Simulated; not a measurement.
Ni3Ge: single-point calculation (part 1 of 2)

The run: single-point calculation of Ni3Ge (Pm-3m, 4 atoms in the cell). Method and program: DFT, LDA, plane waves, PAW, spin-polarised.

The structure derives from a Materials Project entry. Some settings of this run were made unusual or wrong on purpose. Figures and captions count atoms from 1; the log counts them from 0 in places.

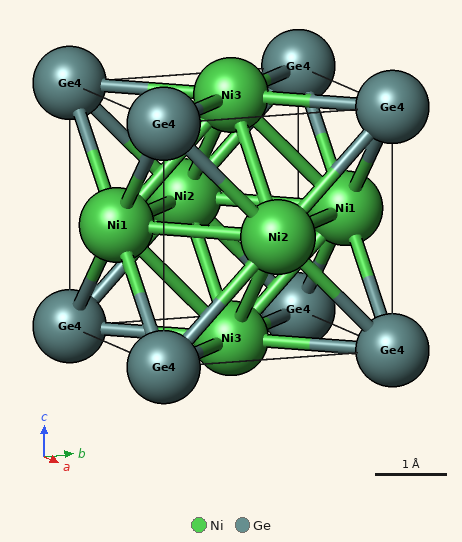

Fig. 1: The structure (ball-and-stick view of the cell of the calculation, seen slightly off an axis; atoms are numbered from 1 in the order of the input). Near neighbours in the crystal (not all of them lie inside the picture): Ni has 4 Ge at 2.50 Å and 8 Ni at 2.50 Å; Ge has 12 Ni at 2.50 Å.

Input
```yaml
crystal:
  lattice:
    - [3.5303341067, 0.0, 0.0]
    - [0.0, 3.5303341067, 0.0]
    - [0.0, 0.0, 3.5303341067]
  atoms:
    - { symbol: Ni, position: [0.5, 0.0, 0.5], spin: 0.05 }
    - { symbol: Ni, position: [0.0, 0.5, 0.5], spin: 0.05 }
    - { symbol: Ni, position: [0.5, 0.5, 0.0], spin: 0.05 }
    - { symbol: Ge, position: [0.0, 0.0, 0.0] }
magnetization:
  spin_polarized: true
  initial_magnetization: 0.15
  spin_locking: { lock_magnetization: hard }
kpoints:
  mp_grid: { grid: [8, 8, 8] }
scf:
  occupations: { method: fermi_dirac, width: 0.05 }
  lower_state_search: "off"
  mixing: { algorithm: anderson, beta: 0.001, ndim: 1 }
  max_iter: 100
hamiltonian:
  xc: lda
  pseudopotentials: { kind: paw }
output:
  forces: true
  stress: true
  eigenvalues: true
```

Run on 2 threads of Arm Neoverse V1, 24 GiB of memory available, shared host.

Command:
```bash
dft run input.yaml --threads 2 --pin off --max-ram 6144MiB --backend cpu --events-out ev --progress --plain --runs-dir out
```

The program's output
```
Warning: This run holds its total moment fixed (magnetization.spin_locking.lock_magnetization: hard) and mixes its density by anderson or broyden (scf.mixing.algorithm, typed or taken by auto). Slabs with a fixed moment have converged under broyden above another state at the same moment, at the default mixing steps and at smaller ones, and under scf.lower_state_search: standard, light or off a state that such a mixer converges on is not tested for a lower one by that SCF's own steps. That does not show the result to be wrong. Run the deck again under scf.mixing.algorithm: msr1 (scf.max_iter of 400 or more; without the keys that msr1 refuses, which its refusal names) and compare the two as scf.mixing.restart in the input reference says. Such a run need not converge: where no other run does, the state stands unchecked
Warning: output.stress: scf.convergence.dr2_threshold = 1e-7 eV (the SCF's general default) is looser than the 4e-10 eV advised for a printed stress (1e-10 eV for each atom of the cell: 4). What an SCF threshold leaves in a stress goes as its square root, and in the free energy as the threshold itself, and one threshold admits the most on a small cell: of the crystals measured, under no hybrid functional and no lock of the moments, on runs that ended without the residual-converged pass, on stresses that held no estimate of that error, the worst erred by over 100 MPa in a component at 1e-7 eV an atom and by under 5 at 1e-10. Set scf.convergence.dr2_threshold to 4e-10 eV or tighter. The threshold is an SCF's pass mark: one that does not reach it within its budget of iterations ends unconverged, or closes short of it on a stop that the run arms, and scf.convergence.dr2_threshold's page says what that costs each kind of run
Engine: dft, aarch64-unknown-linux-gnu
Pseudopotentials: kind: paw
Pseudopotential: Ni, paw, valence charge 18, recommended cutoff 420 eV (normal), Ni.paw
Pseudopotential: Ge, paw, valence charge 14, recommended cutoff 420 eV (normal), Ge.paw
Functional definition: SPW92
  exchange = slater_x
  correlation = pw_c
Crystal: 4 atoms, lattice volume = 43.999 Å³
Basis set: ecut = 420 eV, 847 PW (Γ)
Bands: 41, of which v1, the nominal top of the filled ones, is band 34 counted from 1 (33 counted from 0)
Symmetry: 48 space group operations
Space group: Pm-3m (ITA 221), of the structure as read, at distance tolerance 3.5e-5 Å
Magnetic group: BNS 221.92 (UNI 1594), of the structure as read, at distance tolerance 3.5e-5 Å
k-points: 35 of 512
Non-local potential: Ni, projectors of the file, l = 0: 3, l = 1: 2, l = 2: 3, l = 3: 1
Non-local potential: Ge, projectors of the file, l = 0: 2, l = 1: 2, l = 2: 3, l = 3: 1
PAW form: soft (Blöchl's): semilocal exchange-correlation on the pseudo side does not see the compensation charge
PAW frozen core: Ni, regenerated for the run's functional, and the local potential with it (the file was generated under x = pbe(κ = 0.804, μ = 0.2195149727645171), c = pbe(β = 0.06672455060314922))
PAW frozen core: Ge, regenerated for the run's functional, and the local potential with it (the file was generated under x = pbe(κ = 0.804, μ = 0.2195149727645171), c = pbe(β = 0.06672455060314922))
PAW one-centre angular grid: Ni, 590 points (default); XC on 64 Gauss nodes
PAW one-centre angular grid: Ge, 590 points (default); XC on 64 Gauss nodes
Initial density: superposition of atomic densities (chi_scale 0.1, normalization cell)
Starting moments: Σ|m| = 0.15 μB on 3 of 4 sites
Initial wavefunctions: pseudopotential atomic-orbital guess
Functional: x = slater, c = lda
```

Time and hardware: of two timed runs behind this (inputs of 4 atoms), the shorter took 9.4 s of wall time and the longer 37 s, on 2 threads of Arm Neoverse V1. The machines were shared, so the times are rough. The program was a development build.
